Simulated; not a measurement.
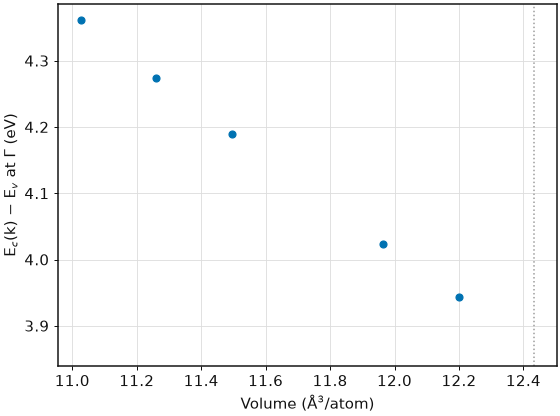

Lowest conduction level at Γ, counted from the valence-band top at Γ. One run is left out (dotted line).

System: monoclinic ZrO₂, space group P2_1/c (No. 14), 12 atoms in the cell. The cell is scaled at fixed shape and fractional positions. At 11.96 Å³/atom, a = 5.18 Å, b = 5.24 Å, c = 5.36 Å, α = 90.00°, β = 99.16°, γ = 90.00°. Exchange-only PBE, built-in PAW, no spin polarisation, no spin-orbit coupling, 5×5×5 k mesh, 420 eV cutoff, Fermi-Dirac smearing of 0.05 eV.

| volume | Γ (eV) |
| --- | --- |
| 11.03 Å³/atom | 4.36 |
| 11.26 Å³/atom | 4.27 |
| 11.50 Å³/atom | 4.19 |
| 11.96 Å³/atom | 4.02 |
| 12.20 Å³/atom | 3.94 |

Q: What does the missing run, at 12.43 Å³/atom, give?

A: A fit through the other points against the logarithm of the volume gives 3.86 eV at Γ (a straight line). The run itself gives 3.86 eV, within 0.01 eV of the estimate.

The smallest gap over all k points computed is 4.03, 3.94, 3.86, 3.71, 3.63 and 3.56 eV in turn; it lies up to 0.34 eV under the lowest value plotted. The PAW data sets were made with another functional. LDA, GGA and most meta-GGA functionals understate gaps. A mesh with an odd division misses points of the zone boundary, where a smaller gap can lie.

Time and hardware: 6 timed runs behind this (inputs of 12 atoms) took 10 to 16 s of wall time each (median 15 s), on 2 threads of Arm Neoverse V1. Launch command: `dft run input.yaml --threads 2 --pin off --max-ram 5120MiB --backend cpu --events-out ev --progress --plain --runs-dir out`. The hosts were shared, so the times are rough. The program was a development build.
